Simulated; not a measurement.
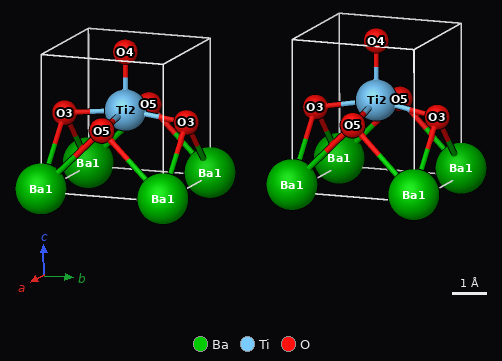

Two geometries of crystalline BaTiO$_{3}$ (set up in Cm), drawn at one scale. One is the start of a relaxation, the other its converged end. Style: ball-and-stick. Shown: the cell of the calculation, slightly off an axis.

These are results of DFT PBE+U, scalar-relativistic, plane waves, PAW, not measurements. Set-up: plane-wave cutoff 420 eV; k-point mesh 6 × 6 × 6; occupations gaussian; smearing width 0.02 eV; U Ti 4.0 eV; no spin polarisation; cell relaxed at fixed a, b, gamma; force threshold 0.008 eV/Å; at most 40 steps.

Which geometry has the lower energy?

Answer. The right one is the relaxed one. Case: biaxial strain in the a-b plane of -4.5 %; c and atoms relaxed. Ba1 moves most relative to the cell: 0.13 Å along +c. By element the largest moves are Ba 0.13 Å, O 0.09 Å, Ti 0.06 Å. The volume changes by +10.9 %, with a = b unchanged at 3.869 Å, c 4.161 → 4.616 Å (+10.9 %), α 89.8° → 90.0°, β 89.8° → 90.0°. Some distances before and after: Ti2–O4 2.396 → 2.813 Å, Ba1–O3 2.961 → 3.295 Å, Ba1–Ti2 3.399 → 3.576 Å, Ba1–Ti2 (another image) 3.470 → 3.577 Å. Bond angles that change, for instance: Ba1–O4–Ba1 169.3° → 159.1°, Ba1–O3–Ba1 81.4° → 71.9°, Ti2–O3–Ti2 166.7° → 158.9°. Within 0.06 Å the space group is P4mm at the start and P4mm at the end; at a tighter tolerance it can be lower. The energy falls by 30.2 meV per atom in 14 accepted moves (19 points after the start). The largest force component goes from 1.1 to 0.0035 eV/Å. Pressure: 15.33 GPa at the start and 3.26 GPa at the end. The line search rejected the trial step at point 14 of the run, counted from 0. The SCF was repeated 4 times at an unchanged geometry on a basis and grid sized afresh for the cell, which shifted the energy by 5.6 meV per atom at most.

The PBE+U cell relaxation behind this (5 atoms in its input) took 4.6 min of wall time on one thread of Arm Neoverse V2, with a peak memory of 0.49 GiB. The command was `dft run input.yaml --threads 1 --pin off --max-ram 2560MiB --backend cpu --events-out ev --progress --plain --runs-dir out`. The host was shared, and the program was a development build.
